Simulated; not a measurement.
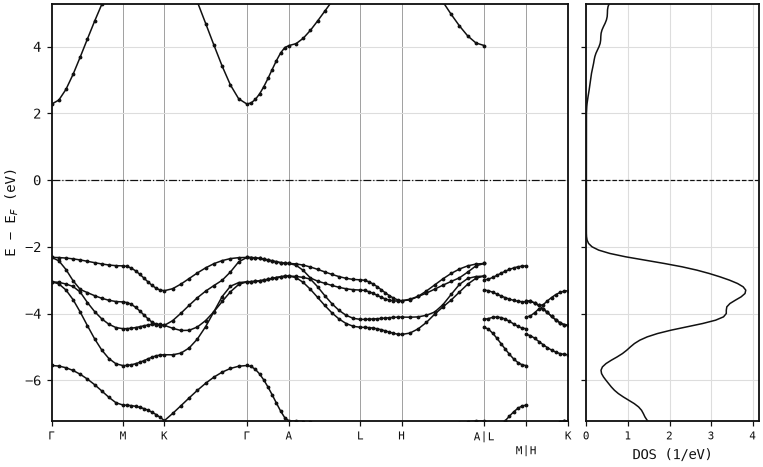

Band structure and density of states. Energies are counted from the Fermi level. The DOS curve is built from the levels of the k mesh with Gaussians 0.55 eV wide, which also blur the band edges; ripples of that width can come from the mesh.

Which Bravais lattice do the labels of the path belong to?

Answer. A hexagonal (primitive) lattice: the path Γ–M–K–Γ–A–L–H–A|L–M|H–K runs through the special points of its Brillouin zone.

System: MgH₂O₂, space group P-3m1, 5 atoms in the cell, relaxed with r2SCAN+rVV10.

```cif
data_structure
_symmetry_space_group_name_H-M 'P-3m1'
_symmetry_Int_Tables_number 164
_cell_length_a 3.1337
_cell_length_b 3.1337
_cell_length_c 4.6125
_cell_angle_alpha 90.000
_cell_angle_beta 90.000
_cell_angle_gamma 120.000
_cell_volume 39.23
loop_
_atom_site_label
_atom_site_type_symbol
_atom_site_symmetry_multiplicity
_atom_site_Wyckoff_symbol
_atom_site_fract_x
_atom_site_fract_y
_atom_site_fract_z
_atom_site_occupancy
Mg1 Mg 1 a 0.00000 0.00000 0.00000 1
H1 H 2 d 0.33333 0.66667 0.43326 1
O1 O 2 d 0.33333 0.66667 0.22488 1
```

Level of theory: PBE, built-in PAW set, no spin polarisation, no spin-orbit coupling, 12×12×6 k mesh, 420 eV cutoff, Fermi-Dirac smearing of 0.02 eV.

Read off the fundamental gap and say whether it is direct.

Answer. An insulator. The gap along this path is 4.60 eV and direct: both edges lie at Γ.

How many bands meet at the valence-band top?

Answer. Two bands meet at the valence-band top at Γ: it is doubly degenerate (spin aside).

What are the direct gaps at Γ and A?

Answer. The direct gaps are 4.60 eV at Γ and 6.53 eV at A.

LDA, GGA and most meta-GGA functionals understate gaps. The cell is at 5 GPa in this functional.
